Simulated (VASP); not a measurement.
Run report: Pt, geometry relaxation (part 1 of 4)

Pt (1 atom in the cell), computed with Kohn-Sham DFT of a periodic cell, PBEsol with D3(BJ), DFT+U, VASP PAW PBE potentials, materialsproject (VASP 6.6.1).

The structure derives from an entry of the Crystallography Open Database. The run did not end well.

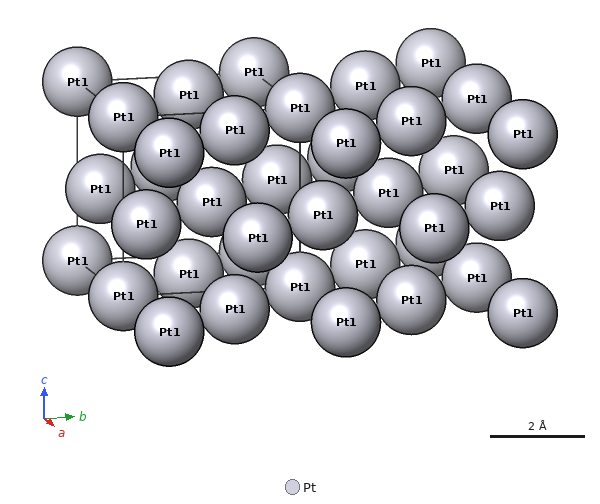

Fig. 1: The structure as given in the input (spheres-only view of the cell 4 times as large as that of the calculation, set on its symmetry axes, repeated 2 × 2 × 1, seen slightly off an axis; atoms are numbered from 1 in the order of the input).

## INCAR
```
SYSTEM = Pt
PREC = Accurate
ENCUT = 600
EDIFF = 1E-8
ISMEAR = 1
SIGMA = 0.2
LREAL = On
LASPH = .TRUE.
NELM = 60
ALGO = Fast
ISIF = 3
LWAVE = .FALSE.
LCHARG = .FALSE.
LMAXMIX = 4
LDAU = .TRUE.
LDAUTYPE = 2
LDAUL = 2
LDAUU = 6
LDAUJ = 1
LDAUPRINT = 1
GGA = PS
IVDW = 12
NBANDS = 6
IBRION = 2
NSW = 40
EDIFFG = -0.002
```

## KPOINTS
```
Automatic mesh
0
G
  9 9 9
  0 0 0
```

## POSCAR
```
Pt
1.0
    0.0000000000      1.9609000000      1.9609000000
    1.9609000000      0.0000000000      1.9609000000
    1.9609000000      1.9609000000      0.0000000000
Pt
1
Direct
    0.0000000000      0.0000000000      0.0000000000
```

Launched with:
```bash
cat potpaw_PBE.64/Pt/POTCAR > POTCAR
mpirun -np 1 vasp_std > vasp.out
```

## OSZICAR
```
N       E                     dE             d eps       ncg     rms          rms(c)
DAV:   1     0.459549380438E+02    0.45955E+02   -0.60447E+03   498   0.176E+03
DAV:   2     0.783135297734E+01   -0.38124E+02   -0.36594E+02   504   0.236E+02
DAV:   3     0.725565209668E+01   -0.57570E+00   -0.55883E+00   510   0.308E+01
DAV:   4     0.724982747041E+01   -0.58246E-02   -0.58172E-02   462   0.235E+00
DAV:   5     0.724972977895E+01   -0.97691E-04   -0.97611E-04   468   0.226E-01    0.838E+01
RMM:   6     0.702851763074E+01   -0.22121E+00   -0.65426E-01   420   0.116E+01    0.604E+01
RMM:   7     0.678169309613E+01   -0.24682E+00   -0.10118E+00   425   0.147E+01    0.544E+00
RMM:   8     0.680143856240E+01    0.19745E-01   -0.23953E-01   420   0.704E+00    0.844E-01
RMM:   9     0.679965292151E+01   -0.17856E-02   -0.12760E-02   422   0.153E+00    0.329E-01
RMM:  10     0.679975041854E+01    0.97497E-04   -0.18783E-03   426   0.586E-01    0.232E-01
RMM:  11     0.679971353296E+01   -0.36886E-04   -0.36507E-04   430   0.146E-01    0.837E-02
RMM:  12     0.679971060152E+01   -0.29314E-05   -0.46570E-05   434   0.584E-02    0.204E-02
RMM:  13     0.679970977068E+01   -0.83083E-06   -0.90372E-06   437   0.238E-02    0.934E-03
RMM:  14     0.679970970968E+01   -0.60999E-07   -0.14332E-06   438   0.115E-02    0.242E-03
RMM:  15     0.679970969918E+01   -0.10504E-07   -0.34792E-07   358   0.527E-03    0.596E-04
RMM:  16     0.679970972513E+01    0.25946E-07   -0.74293E-08   294   0.254E-03    0.181E-03
RMM:  17     0.679970972049E+01   -0.46369E-08   -0.15406E-08   236   0.131E-03
   1 F= 0.60508053E+01 E0= 0.60521683E+01  d E =0.605081E+01
       N       E                     dE             d eps       ncg     rms          rms(c)
DAV:   1    -0.166812172357E+03   -0.17361E+03   -0.50336E+03   666   0.280E+02    0.887E+01
RMM:   2    -0.688499406275E+02    0.97962E+02   -0.10694E+02   454   0.128E+02    0.567E+01
RMM:   3     0.313195835919E+02    0.10017E+03   -0.15126E+02   431   0.120E+02    0.202E+01
RMM:   4     0.315167989365E+02    0.19722E+00   -0.14962E+01   421   0.318E+01    0.167E+01
RMM:   5     0.311809682806E+02   -0.33583E+00   -0.71336E+00   422   0.282E+01    0.386E+00
RMM:   6     0.311515841977E+02   -0.29384E-01   -0.12689E+00   494   0.654E+00    0.757E+00
RMM:   7     0.309904178261E+02   -0.16117E+00   -0.50332E-01   464   0.450E+00    0.134E+01
RMM:   8     0.312346059767E+02    0.24419E+00   -0.37798E+00   660   0.156E+01    0.124E+00
RMM:   9     0.312525272977E+02    0.17921E-01   -0.38907E-01   440   0.511E+00    0.175E+00
RMM:  10     0.312388842541E+02   -0.13643E-01   -0.57850E-02   456   0.149E+00    0.765E-01
RMM:  11     0.312333222659E+02   -0.55620E-02   -0.40559E-02   519   0.621E-01    0.559E-01
RMM:  12     0.312320289266E+02   -0.12933E-02   -0.14130E-02   458   0.505E-01    0.257E-01
RMM:  13     0.312302441738E+02   -0.17848E-02   -0.19083E-02   461   0.546E-01    0.253E-01
RMM:  14     0.312290823911E+02   -0.11618E-02   -0.10905E-02   473   0.285E-01    0.225E-01
RMM:  15     0.312276268092E+02   -0.14556E-02   -0.14015E-02   575   0.208E-01    0.151E-01
RMM:  16     0.312265406434E+02   -0.10862E-02   -0.10537E-02   457   0.211E-01    0.459E-02
RMM:  17     0.312254082035E+02   -0.11324E-02   -0.10869E-02   464   0.157E-01    0.465E-02
RMM:  18     0.312244774710E+02   -0.93073E-03   -0.88914E-03   546   0.133E-01    0.445E-03
RMM:  19     0.312235636414E+02   -0.91383E-03   -0.87644E-03   497   0.123E-01    0.203E-03
RMM:  20     0.312228072481E+02   -0.75639E-03   -0.72371E-03   494   0.112E-01    0.384E-03
RMM:  21     0.312220895117E+02   -0.71774E-03   -0.68807E-03   432   0.105E-01    0.759E-03
RMM:  22     0.312214892718E+02   -0.60024E-03   -0.57420E-03   472   0.990E-02    0.115E-02
RMM:  23     0.312209331821E+02   -0.55609E-03   -0.53219E-03   302   0.921E-02    0.132E-02
RMM:  24     0.312204635930E+02   -0.46959E-03   -0.44966E-03   285   0.866E-02    0.162E-02
RMM:  25     0.312200366008E+02   -0.42699E-03   -0.40747E-03   333   0.819E-02    0.167E-02
RMM:  26     0.312196673352E+02   -0.36927E-03   -0.35158E-03   273   0.769E-02    0.170E-02
RMM:  27     0.312193410130E+02   -0.32632E-03   -0.31095E-03   270   0.730E-02    0.165E-02
RMM:  28     0.312190546677E+02   -0.28635E-03   -0.27438E-03   267   0.688E-02    0.184E-02
RMM:  29     0.312188005124E+02   -0.25416E-03   -0.24132E-03   365   0.665E-02    0.173E-02
RMM:  30     0.312185719407E+02   -0.22857E-03   -0.21703E-03   366   0.628E-02    0.173E-02
RMM:  31     0.312183722185E+02   -0.19972E-03   -0.19062E-03   260   0.592E-02    0.170E-02
RMM:  32     0.312181925651E+02   -0.17965E-03   -0.17167E-03   268   0.557E-02    0.173E-02
RMM:  33     0.312180314967E+02   -0.16107E-03   -0.15244E-03   453   0.562E-02    0.172E-02
RMM:  34     0.312178819300E+02   -0.14957E-03   -0.14152E-03   440   0.535E-02    0.184E-02
RMM:  35     0.312177530633E+02   -0.12887E-03   -0.12226E-03   368   0.505E-02    0.183E-02
RMM:  36     0.312176304168E+02   -0.12265E-03   -0.11720E-03   295   0.477E-02    0.196E-02
RMM:  37     0.312175251955E+02   -0.10522E-03   -0.10092E-03   263   0.454E-02    0.191E-02
RMM:  38     0.312174241304E+02   -0.10107E-03   -0.97329E-04   262   0.432E-02    0.200E-02
RMM:  39     0.312173360901E+02   -0.88040E-04   -0.84550E-04   263   0.419E-02    0.197E-02
RMM:  40     0.312172497278E+02   -0.86362E-04   -0.83019E-04   106   0.398E-02    0.202E-02
RMM:  41     0.312171756983E+02   -0.74029E-04   -0.71101E-04   262   0.391E-02    0.202E-02
RMM:  42     0.312171005972E+02   -0.75101E-04   -0.72382E-04   108   0.372E-02    0.206E-02
RMM:  43     0.312170374843E+02   -0.63113E-04   -0.60520E-04   220   0.364E-02    0.206E-02
RMM:  44     0.312169710834E+02   -0.66401E-04   -0.64019E-04   145   0.349E-02    0.210E-02
RMM:  45     0.312169161819E+02   -0.54902E-04   -0.52684E-04   183   0.342E-02    0.209E-02
RMM:  46     0.312168573354E+02   -0.58846E-04   -0.56825E-04   126   0.329E-02    0.212E-02
RMM:  47     0.312168076719E+02   -0.49664E-04   -0.47476E-04   257   0.327E-02    0.209E-02
RMM:  48     0.312167555213E+02   -0.52151E-04   -0.50612E-04   255   0.316E-02    0.210E-02
RMM:  49     0.312167107274E+02   -0.44794E-04   -0.42935E-04   249   0.308E-02    0.211E-02
RMM:  50     0.312166618085E+02   -0.48919E-04   -0.47240E-04   102   0.297E-02    0.214E-02
RMM:  51     0.312166209716E+02   -0.40837E-04   -0.39159E-04   149   0.293E-02    0.212E-02
RMM:  52     0.312165749535E+02   -0.46018E-04   -0.44615E-04   170   0.286E-02    0.215E-02
RMM:  53     0.312165368108E+02   -0.38143E-04   -0.36634E-04    97   0.281E-02    0.216E-02
RMM:  54     0.312164936356E+02   -0.43175E-04   -0.42474E-04   254   0.278E-02    0.220E-02
RMM:  55     0.312164568085E+02   -0.36827E-04   -0.35391E-04    90   0.270E-02    0.220E-02
RMM:  56     0.312164138729E+02   -0.42936E-04   -0.41529E-04   259   0.270E-02    0.227E-02
RMM:  57     0.312163785904E+02   -0.35282E-04   -0.33912E-04   260   0.268E-02    0.238E-02
RMM:  58     0.312163366638E+02   -0.41927E-04   -0.40882E-04   195   0.257E-02    0.238E-02
RMM:  59     0.312163006320E+02   -0.36032E-04   -0.34419E-04    83   0.253E-02    0.239E-02
RMM:  60     0.312162584497E+02   -0.42182E-04   -0.40712E-04   102   0.248E-02
   2 F= 0.31163901E+02 E0= 0.31182420E+02  d E =0.251131E+02
       N       E                     dE             d eps       ncg     rms          rms(c)
DAV:   1    -0.171442775323E+03   -0.20266E+03   -0.33802E+03   630   0.609E+02    0.621E+01
RMM:   2     0.194081385359E+02    0.19085E+03   -0.18581E+02   714   0.172E+02    0.327E+01
RMM:   3     0.108846462792E+03    0.89438E+02    0.26399E+00   721   0.301E+02    0.137E+02
RMM:   4     0.114539420472E+03    0.56930E+01   -0.80009E+01   674   0.201E+02    0.108E+02
RMM:   5     0.114321410350E+03   -0.21801E+00   -0.43721E+01   684   0.824E+01    0.115E+02
RMM:   6     0.112370136681E+03   -0.19513E+01   -0.20636E+01   710   0.460E+01    0.119E+02
RMM:   7     0.110689666384E+03   -0.16805E+01   -0.16025E+01   710   0.365E+01    0.141E+02
RMM:   8     0.110676432436E+03   -0.13234E-01   -0.11150E+01   688   0.343E+01    0.106E+02
RMM:   9     0.109702765705E+03   -0.97367E+00   -0.70516E+00   718   0.237E+01    0.115E+02
RMM:  10     0.109219408185E+03   -0.48336E+00   -0.46447E+00   711   0.210E+01    0.118E+02
RMM:  11     0.108963030405E+03   -0.25638E+00   -0.23684E+00   743   0.171E+01    0.127E+02
RMM:  12     0.108616411372E+03   -0.34662E+00   -0.10929E+00   729   0.162E+01    0.124E+02
RMM:  13     0.108542450674E+03   -0.73961E-01    0.14647E-01   719   0.140E+01    0.116E+02
RMM:  14     0.108766423940E+03    0.22397E+00    0.81724E-01   682   0.142E+01    0.912E+01
RMM:  15     0.108734711386E+03   -0.31713E-01   -0.69053E-01   714   0.125E+01    0.825E+01
RMM:  16     0.108781962354E+03    0.47251E-01    0.25318E-01   718   0.108E+01    0.731E+01
RMM:  17     0.108782482379E+03    0.52003E-03   -0.64022E-01   696   0.123E+01    0.457E+01
RMM:  18     0.108665726630E+03   -0.11676E+00   -0.85044E-01   677   0.113E+01    0.312E+01
RMM:  19     0.108610994244E+03   -0.54732E-01   -0.28498E-01   718   0.955E+00    0.269E+01
RMM:  20     0.108576900934E+03   -0.34093E-01   -0.32721E-01   738   0.854E+00    0.264E+01
RMM:  21     0.108556761064E+03   -0.20140E-01   -0.22122E-01   716   0.789E+00    0.278E+01
RMM:  22     0.108557164197E+03    0.40313E-03   -0.29316E-01   652   0.762E+00    0.297E+01
RMM:  23     0.108537107164E+03   -0.20057E-01   -0.30305E-01   705   0.747E+00    0.231E+01
RMM:  24     0.108486678860E+03   -0.50428E-01   -0.64024E-01   693   0.815E+00    0.204E+01
RMM:  25     0.108453072462E+03   -0.33606E-01   -0.39636E-01   688   0.744E+00    0.188E+01
RMM:  26     0.108424950096E+03   -0.28122E-01   -0.37482E-01   635   0.684E+00    0.129E+01
RMM:  27     0.108422652960E+03   -0.22971E-02   -0.73775E-02   681   0.654E+00    0.919E+00
RMM:  28     0.108426887597E+03    0.42346E-02   -0.13717E-03   692   0.638E+00    0.689E+00
RMM:  29     0.108438334915E+03    0.11447E-01    0.65903E-02   692   0.647E+00    0.288E+00
RMM:  30     0.108442656544E+03    0.43216E-02    0.12499E-02   712   0.617E+00    0.288E+00
RMM:  31     0.108450871809E+03    0.82153E-02    0.53293E-02   735   0.598E+00    0.175E+00
RMM:  32     0.108453180512E+03    0.23087E-02   -0.29700E-04   740   0.579E+00    0.304E+00
RMM:  33     0.108457397060E+03    0.42165E-02    0.18119E-02   749   0.565E+00    0.295E+00
RMM:  34     0.108459547787E+03    0.21507E-02   -0.44281E-03   698   0.554E+00    0.308E+00
RMM:  35     0.108464636798E+03    0.50890E-02    0.23332E-02   693   0.555E+00    0.251E+00
RMM:  36     0.108463095590E+03   -0.15412E-02   -0.38076E-02   698   0.548E+00    0.367E+00
RMM:  37     0.108462064853E+03   -0.10307E-02   -0.28755E-02   714   0.536E+00    0.425E+00
RMM:  38     0.108453628841E+03   -0.84360E-02   -0.10339E-01   701   0.528E+00    0.590E+00
RMM:  39     0.108446464904E+03   -0.71639E-02   -0.87365E-02   736   0.517E+00    0.724E+00
RMM:  40     0.108436742020E+03   -0.97229E-02   -0.11238E-01   738   0.506E+00    0.889E+00
RMM:  41     0.108435310036E+03   -0.14320E-02   -0.28095E-02   745   0.496E+00    0.952E+00
RMM:  42     0.108433709362E+03   -0.16007E-02   -0.30176E-02   751   0.488E+00    0.105E+01
RMM:  43     0.108434868053E+03    0.11587E-02   -0.23179E-03   732   0.480E+00    0.108E+01
RMM:  44     0.108433946659E+03   -0.92139E-03   -0.20639E-02   727   0.473E+00    0.116E+01
RMM:  45     0.108433089293E+03   -0.85737E-03   -0.21390E-02   732   0.466E+00    0.121E+01
RMM:  46     0.108431269459E+03   -0.18198E-02   -0.30307E-02   735   0.460E+00    0.128E+01
RMM:  47     0.108427437440E+03   -0.38320E-02   -0.50557E-02   723   0.457E+00    0.127E+01
RMM:  48     0.108423626796E+03   -0.38106E-02   -0.48421E-02   731   0.449E+00    0.134E+01
RMM:  49     0.108417647870E+03   -0.59789E-02   -0.75843E-02   714   0.444E+00    0.139E+01
RMM:  50     0.108409913144E+03   -0.77347E-02   -0.87738E-02   735   0.437E+00    0.147E+01
RMM:  51     0.108406101419E+03   -0.38117E-02   -0.52809E-02   722   0.431E+00    0.154E+01
RMM:  52     0.108409168729E+03    0.30673E-02   -0.59979E-05   755   0.430E+00    0.150E+01
RMM:  53     0.108412118186E+03    0.29495E-02    0.10525E-02   730   0.423E+00    0.158E+01
RMM:  54     0.108414569125E+03    0.24509E-02    0.12997E-02   747   0.415E+00    0.166E+01
RMM:  55     0.108417521245E+03    0.29521E-02    0.18380E-02   750   0.409E+00    0.174E+01
RMM:  56     0.108420604075E+03    0.30828E-02    0.20578E-02   742   0.403E+00    0.181E+01
RMM:  57     0.108425050044E+03    0.44460E-02    0.27929E-02   733   0.399E+00    0.187E+01
RMM:  58     0.108428738384E+03    0.36883E-02    0.26926E-02   735   0.393E+00    0.194E+01
RMM:  59     0.108432589739E+03    0.38514E-02    0.28321E-02   745   0.388E+00    0.202E+01
RMM:  60     0.108436447637E+03    0.38579E-02    0.29192E-02   721   0.383E+00
   3 F= 0.10817427E+03 E0= 0.10817414E+03  d E =0.102123E+03
       N       E                     dE             d eps       ncg     rms          rms(c)
DAV:   1    -0.924718983969E+02   -0.20090E+03   -0.23177E+03   720   0.216E+02    0.144E+02
RMM:   2    -0.254424991673E+02    0.67029E+02   -0.97697E+01   445   0.113E+02    0.186E+02
RMM:   3    -0.118361449885E+02    0.13606E+02   -0.15298E+01   445   0.419E+01    0.173E+02
RMM:   4     0.120376711186E+02    0.23874E+02   -0.26586E+01   452   0.560E+01    0.765E+01
RMM:   5     0.133307210245E+02    0.12930E+01   -0.60216E+01   550   0.629E+01    0.454E+01
RMM:   6     0.155580093548E+02    0.22273E+01   -0.54930E+00   420   0.237E+01    0.236E+01
RMM:   7     0.156795793589E+02    0.12157E+00   -0.84274E-01   435   0.822E+00    0.181E+01
RMM:   8     0.158056602177E+02    0.12608E+00   -0.24109E-01   494   0.328E+00    0.168E+01
RMM:   9     0.155600997673E+02   -0.24556E+00   -0.36374E-01   465   0.508E+00    0.235E+01
RMM:  10     0.161742052205E+02    0.61411E+00   -0.64807E+00   754   0.239E+01    0.982E+00
RMM:  11     0.162734864386E+02    0.99281E-01   -0.42012E-01   463   0.628E+00    0.562E+00
RMM:  12     0.161931369548E+02   -0.80349E-01   -0.38987E-02   436   0.183E+00    0.521E+00
RMM:  13     0.162230376649E+02    0.29901E-01   -0.64645E-02   424   0.277E+00    0.575E+00
RMM:  14     0.162655041017E+02    0.42466E-01   -0.19347E-01   521   0.396E+00    0.211E+00
RMM:  15     0.162514037782E+02   -0.14100E-01   -0.11810E-02   436   0.128E+00    0.170E+00
RMM:  16     0.162475731830E+02   -0.38306E-02   -0.42380E-03   449   0.621E-01    0.270E-01
RMM:  17     0.162448749310E+02   -0.26983E-02   -0.31389E-03   452   0.462E-01    0.442E-01
RMM:  18     0.162447421183E+02   -0.13281E-03   -0.36030E-03   473   0.234E-01    0.805E-02
RMM:  19     0.162440920492E+02   -0.65007E-03   -0.35118E-03   497   0.149E-01    0.132E-01
RMM:  20     0.162438606511E+02   -0.23140E-03   -0.27625E-03   497   0.111E-01    0.471E-02
RMM:  21     0.162435259690E+02   -0.33468E-03   -0.30244E-03   544   0.814E-02    0.351E-02
RMM:  22     0.162432801406E+02   -0.24583E-03   -0.24828E-03   542   0.647E-02    0.332E-02
RMM:  23     0.162430120681E+02   -0.26807E-03   -0.27274E-03   554   0.520E-02    0.246E-02
RMM:  24     0.162427730038E+02   -0.23906E-03   -0.23670E-03   552   0.468E-02    0.164E-02
RMM:  25     0.162425134649E+02   -0.25954E-03   -0.25386E-03   510   0.451E-02    0.191E-02
RMM:  26     0.162422856856E+02   -0.22778E-03   -0.22601E-03   524   0.420E-02    0.279E-02
RMM:  27     0.162420497481E+02   -0.23594E-03   -0.23568E-03   359   0.403E-02    0.495E-02
RMM:  28     0.162418472149E+02   -0.20253E-03   -0.21055E-03   501   0.437E-02    0.738E-02
RMM:  29     0.162416401411E+02   -0.20707E-03   -0.22317E-03   525   0.451E-02    0.956E-02
RMM:  30     0.162414550104E+02   -0.18513E-03   -0.20473E-03   519   0.440E-02    0.123E-01
RMM:  31     0.162412699628E+02   -0.18505E-03   -0.21589E-03   529   0.448E-02    0.147E-01
RMM:  32     0.162411033539E+02   -0.16661E-03   -0.20178E-03   524   0.438E-02    0.177E-01
RMM:  33     0.162409413774E+02   -0.16198E-03   -0.21129E-03   546   0.445E-02    0.204E-01
RMM:  34     0.162407952908E+02   -0.14609E-03   -0.19990E-03   534   0.434E-02    0.237E-01
RMM:  35     0.162406584897E+02   -0.13680E-03   -0.20919E-03   565   0.443E-02    0.266E-01
RMM:  36     0.162405369983E+02   -0.12149E-03   -0.19766E-03   549   0.429E-02    0.301E-01
RMM:  37     0.162404234530E+02   -0.11355E-03   -0.20920E-03   573   0.435E-02    0.332E-01
RMM:  38     0.162403287390E+02   -0.94714E-04   -0.19468E-03   557   0.423E-02    0.369E-01
RMM:  39     0.162402424210E+02   -0.86318E-04   -0.20845E-03   585   0.428E-02    0.402E-01
RMM:  40     0.162401782156E+02   -0.64205E-04   -0.18919E-03   563   0.414E-02    0.440E-01
RMM:  41     0.162401245780E+02   -0.53638E-04   -0.20054E-03   585   0.416E-02    0.473E-01
RMM:  42     0.162400934516E+02   -0.31126E-04   -0.17421E-03   553   0.399E-02    0.509E-01
```
